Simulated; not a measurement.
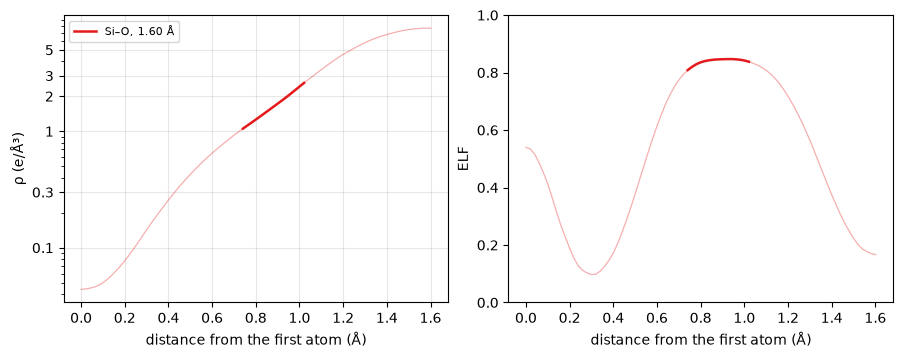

Figure. SiO2. Valence pseudo-density and ELF along straight lines between neighbouring atoms. Thin, pale parts lie inside the atomic spheres.

Space group Fddd; a structure from a database of computed crystals, not necessarily the ambient phase.

Level of theory: DFT r2SCAN, scalar-relativistic, plane waves, PAW.

Core electrons are frozen (PAW), and the valence fields are smoothed inside the atomic spheres.

What can be read from the curves?

Si–O (1.60 Å): the density is about 1.3 e/Å³ at the midpoint; the ELF peaks at about 0.85 between the atoms (a shared but strongly polarised pair).

Timing: a run of the r2SCAN single point behind this took 19 s (wall time) on 2 threads of Intel Xeon 6975P-C (Granite Rapids). Shared host; development build.
